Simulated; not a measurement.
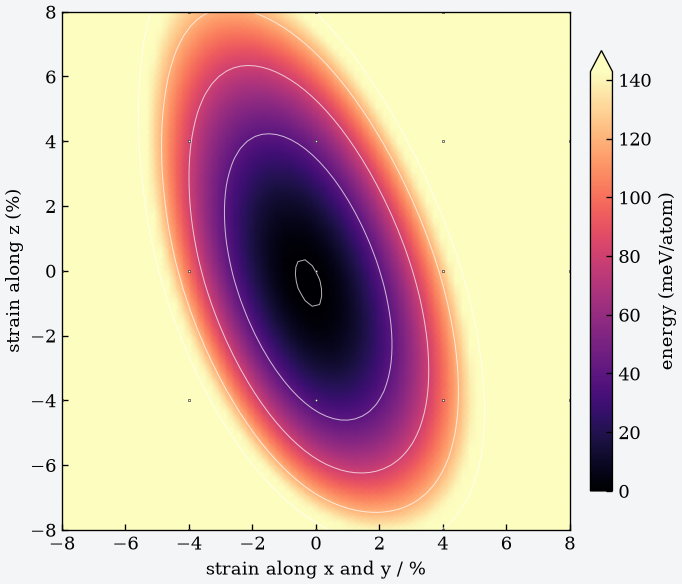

W (Im-3m, No. 229; 1 atom in the cell). The cell is strained homogeneously, by one strain along x and y and another along z, with fractional coordinates fixed (x, y and z along the cube axes). Coordinates scanned: (1) strain along x and y; (2) strain along z. Grid: 5 × 5 points. All energies are given in meV/atom relative to the lowest grid point. The reference cell is the one listed in the database, not relaxed at this level. The calculation used DFT PBE, scalar-relativistic, plane waves, PAW. Settings: cutoff 420 eV, k-mesh 20×20×20, gaussian smearing 0.15 eV, no spin polarisation.

In the figure: a smooth colour map with a few white contour lines, dots at the grid points, one colour for all values above the top of the scale. Between grid points the surface is interpolated.

### Estimate the clamped-ion elastic constants that this map fixes.

With the cell volume of 16.3 Å³, the curvatures of the interpolated surface at its minimum give C₁₁ + C₂₂ + 2C₁₂ ≈ 1400 GPa, C₃₃ ≈ 530 GPa and C₁₃ + C₂₃ ≈ 390 GPa (clamped ions, Cartesian axes of the cell). A stretch of 1 % along z with free sides (kept equal in x and y) would change the in-plane lengths by about −0.27 %.
